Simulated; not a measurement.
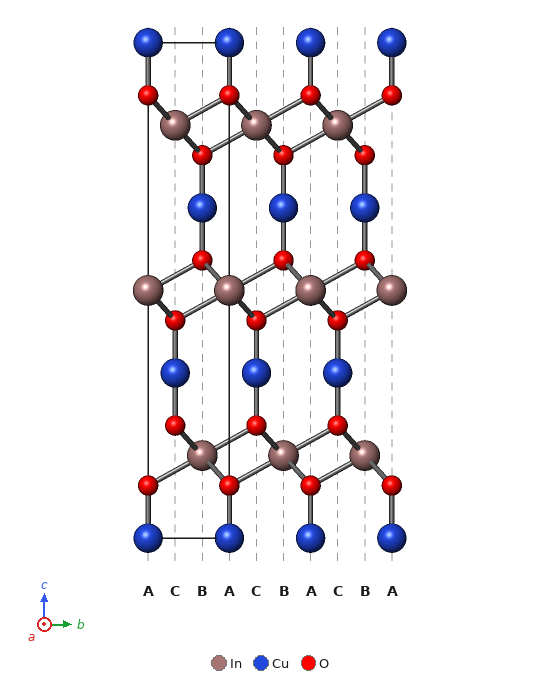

Projection along an edge of the hexagonal mesh, stacking direction c upwards. The dashed lines mark the three columns A (0, 0), B (1/3, 2/3) and C (2/3, 1/3). The sequence starts with the first layer at or above the cell's origin.

System InCuO2 (space group R-3m, No. 166); source of the atomic positions: a calculation's input that goes back to an entry of the Crystallography Open Database (an earlier step may have relaxed or displaced it).

List the layers of one repeat.

Cu(A) – O(A) – In(B) – O(C) – Cu(C) – O(C) – In(A) – O(B) – Cu(B) – O(B) – In(C) – O(A) (twelve layers in 17.39 Å).

How are the O layers alone stacked?

O layers alone: ACCBBA, a sequence in which some neighbouring layers lie directly above each other.

Which positions between or in the O layers do the other atoms fill?

In: three octahedral sites; Cu: three linear sites, counted in one hexagonal cell.

Run time: the run behind this (4 atoms in its input) took 2 min of wall time on one thread (processor not recorded). The program was a development build.
